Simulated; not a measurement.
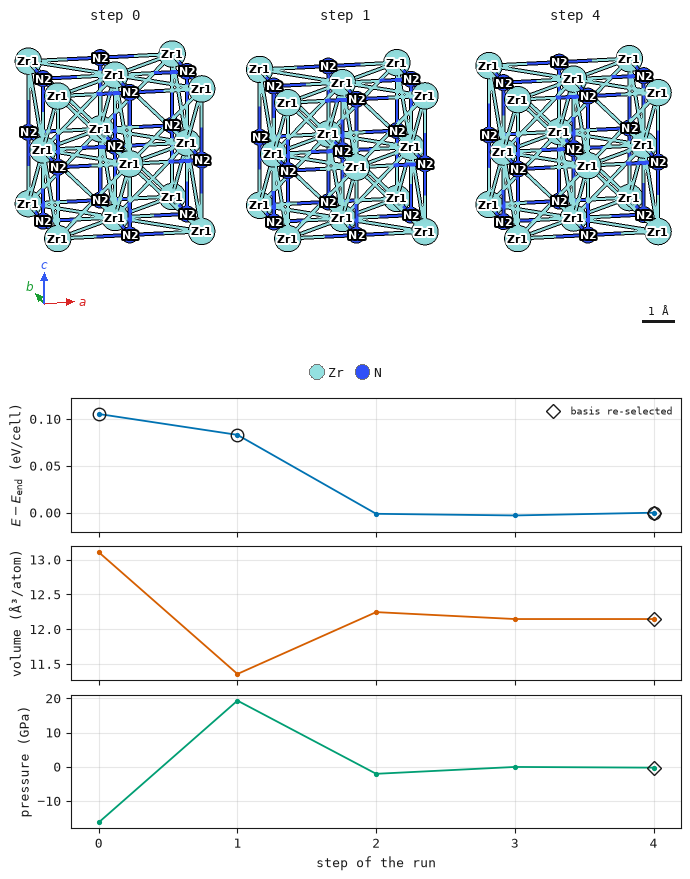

Frames of a relaxation of crystalline ZrN (a generated structure, set up in Fm-3m) (coarse preliminary run), marked on the history of the run. A ball-and-stick model of the conventional cell (4 times the calculation's cell), seen slightly off an axis. Lengths and directions refer to the drawn axes.

Case: Y → Zr on all its sites, cell and atoms relaxed.

Level of theory: DFT PBE, scalar-relativistic, plane waves, PAW.

The input:
```yaml
crystal:
  lattice:
    - [0.0, 2.3577815283, 2.3577815283]
    - [2.3577815283, 0.0, 2.3577815283]
    - [2.3577815283, 2.3577815283, 0.0]
  atoms:
    - { symbol: Zr, position: [0.0, 0.0, 0.0] }
    - { symbol: "N", position: [0.5, 0.5, 0.5] }
basis:
  ecutwfc: 420
kpoints:
  mp_grid: { grid: [8, 8, 8] }
hamiltonian:
  xc: pbe
scf:
  occupations: { method: gaussian, width: 0.1 }
output:
  forces: true
  stress: true
  eigenvalues: true
relax:
  adjacent_minimum: "off"
  f_tol: 0.05
  max_steps: 60
  cell: { stress_tol: 0.5 }
```

Command:
```bash
dft run input.yaml --threads 1 --pin off --max-ram 2560MiB --backend cpu --events-out ev --progress --plain --runs-dir out
```

Describe the path.

Answer. The atoms keep their places relative to the cell (all moves are under 0.005 Å). The volume changes by −7.3 %, with a = b = c 4.716 → 4.598 Å (−2.5 %). Near-neighbour distances that change, for instance: Zr1–Zr1 3.334 → 3.251 Å, Zr1–N2 2.358 → 2.299 Å. The space group stays Fm-3m (No. 225). The energy falls by 0.105 eV per cell of the calculation in 3 accepted moves (4 points after the start). All forces vanish by symmetry, so only the cell relaxes. The pressure goes from −16.23 to −0.24 GPa. The SCF was repeated once at an unchanged geometry on a basis and grid sized afresh for the cell, which shifted the energy by 2.9 meV per cell of the calculation at most. From step 0 to 1: volume −13.3 %, energy −22.3 meV per cell of the calculation. From step 1 to 4: volume +7.0 %, energy −83.1 meV per cell of the calculation.

```csv
step,"E − E(0), meV/atom","pressure, GPa","volume, Å³/atom",note
0,0.00,-16.23,13.107,
1,-11.15,19.35,11.358,
2,-53.29,-2.04,12.247,
3,-54.16,-0.03,12.147,
4,-52.70,-0.24,12.147,"same geometry, new basis"
```

Timing: the PBE cell relaxation behind this (2 atoms in its input) took 3.5 s on one thread of Intel Xeon Platinum 8488C (Sapphire Rapids), with a peak memory of 0.35 GiB. The host was shared with other jobs. The program was a development build.
